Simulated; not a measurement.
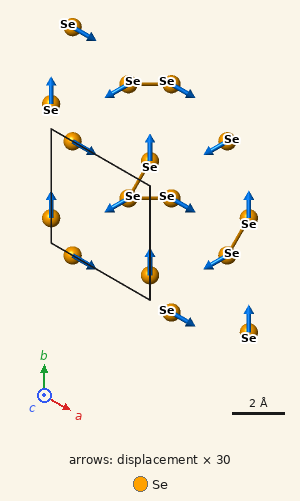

This is a relaxation of solid Se (set up in P3_221). The starting structure is drawn; blue arrows show the displacements, 30 times their true length.

The picture is a ball-and-stick view of the cell of the calculation, repeated 2 × 2 × 1 with one cell outlined, seen along the c axis.

Case: equal strain along all axes, cell held, atoms relaxed: -2.0 %.

All numbers below come from an electronic-structure code, DFT r2SCAN, scalar-relativistic, plane waves, PAW.

The input:
```yaml
crystal:
  lattice:
    - [4.4069485659, 0.0, 0.0]
    - [-2.2034742829, 3.8165294112, 0.0]
    - [0.0, 0.0, 4.8962685099]
  atoms:
    - { symbol: Se, position: [0.2174132783, 0.0, 0.1666666667] }
    - { symbol: Se, position: [0.0, 0.2174132783, 0.8333333333] }
    - { symbol: Se, position: [0.7825867217, 0.7825867217, 0.5] }
basis:
  ecutwfc: 500
kpoints:
  mp_grid: { grid: [9, 9, 6] }
hamiltonian:
  xc: r2scan
scf:
  occupations: { method: gaussian, width: 0.02 }
output:
  forces: true
  stress: true
  eigenvalues: true
relax:
  adjacent_minimum: "off"
  f_tol: 0.008
  max_steps: 40
```

Command:
```bash
dft run input.yaml --threads 1 --pin off --max-ram 1331MiB --backend cpu --events-out ev --progress --plain --runs-dir out
```

Question: What happened in the run?

Answer: The largest moves, 0.036 Å, are those of Se1, Se2 and Se3. Se3 goes along [−1 −1 0]. The lattice vectors keep their values. Among the contacts that change: Se1–Se2 2.328 → 2.372 Å. The space group stays P3_221 (No. 154). Over 2 geometry steps the energy falls by 11.7 meV per atom. Largest force component: 0.67 eV/Å at the start, 0.0021 eV/Å at the end.

Timing: the r2SCAN relaxation behind this (3 atoms in its input) took 3 min (wall time) on one thread (processor not recorded). The program was a development build.
